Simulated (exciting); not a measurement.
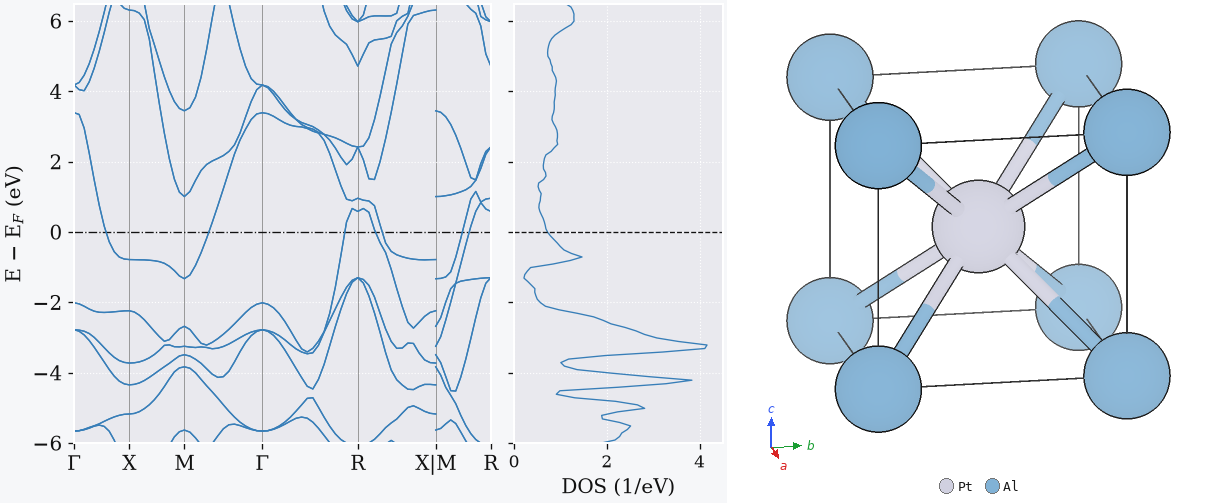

Band structure and density of states, beside the structure. Energies are counted from the Fermi level.

This input was run:

```xml
<input>
  <title>AlPt</title>
  <structure speciespath="./" tshift="false">
    <crystal scale="1.88972612463">
      <basevect>3.091546000000 0.000000000000 0.000000000000</basevect>
      <basevect>0.000000000000 3.091546000000 0.000000000000</basevect>
      <basevect>0.000000000000 0.000000000000 3.091546000000</basevect>
    </crystal>
    <species speciesfile="Pt.xml" rmt="2.3">
      <atom coord="0.500000000000 0.500000000000 0.500000000000"/>
    </species>
    <species speciesfile="Al.xml" rmt="2">
      <atom coord="0.000000000000 0.000000000000 0.000000000000"/>
    </species>
  </structure>
  <groundstate do="fromscratch" ngridk="9 9 9" rgkmax="6.8" gmaxvr="14" lmaxapw="10" lmaxmat="10" lmaxvr="8" stype="Methfessel-Paxton 1" swidth="0.00183747" nempty="50" ValenceRelativity="iora*" epsengy="1e-05" epspot="1e-05" maxscl="60" outputlevel="normal">
    <libxc exchange="XC_LDA_X" correlation="XC_LDA_C_HL"/>
    <spin spinorb="true"/>
  </groundstate>
  <properties>
    <bandstructure>
      <plot1d>
        <path steps="80">
          <point coord="0 0 0" label="G"/>
          <point coord="0 0.5 0" label="X"/>
          <point coord="0.5 0.5 0" label="M"/>
          <point coord="0 0 0" label="G"/>
          <point coord="0.5 0.5 0.5" label="R"/>
          <point coord="0 0.5 0" label="X" breakafter="true"/>
          <point coord="0.5 0.5 0" label="M"/>
          <point coord="0.5 0.5 0.5" label="R"/>
        </path>
      </plot1d>
    </bandstructure>
    <dos nwdos="300" winddos="-0.6 0.5" inttype="tetra" ngrdos="100" nsmdos="1"/>
    <chargedensityplot>
      <plot3d>
        <box grid="16 16 16">
          <origin coord="0 0 0"/>
          <point coord="1 0 0"/>
          <point coord="0 1 0"/>
          <point coord="0 0 1"/>
        </box>
      </plot3d>
    </chargedensityplot>
    <elfplot>
      <plot3d>
        <box grid="16 16 16">
          <origin coord="0 0 0"/>
          <point coord="1 0 0"/>
          <point coord="0 1 0"/>
          <point coord="0 0 1"/>
        </box>
      </plot3d>
    </elfplot>
    <exccplot>
      <plot3d>
        <box grid="16 16 16">
          <origin coord="0 0 0"/>
          <point coord="1 0 0"/>
          <point coord="0 1 0"/>
          <point coord="0 0 1"/>
        </box>
      </plot3d>
    </exccplot>
  </properties>
</input>
```

System: CsCl-type PtAl, space group Pm-3m, 2 atoms in the cell.

Computed with exciting sodium: LDA-HL, all-electron LAPW+lo, shipped species files, valence relativity iora*, spin-orbit coupling, no magnetisation, 9×9×9 k mesh, Methfessel-Paxton smearing of 0.05 eV.

> Is there a gap at the Fermi level?

A metal: 4 spinor bands cross the Fermi level along this path (the two partners of a degenerate pair count as two).

Most measured crystals of this composition in the Crystallography Open Database have another space group (No. 198). Bands are joined in order of energy, so crossings between the computed points show as kinks or gaps.

The LDA-HL band structure with spin-orbit coupling behind this (2 atoms in its input) took 5.6 min (wall time) on one thread of Arm Neoverse V2. Launch command: `OMP_NUM_THREADS=1 exciting_smp`. The host was shared with other jobs, which can slow a run.
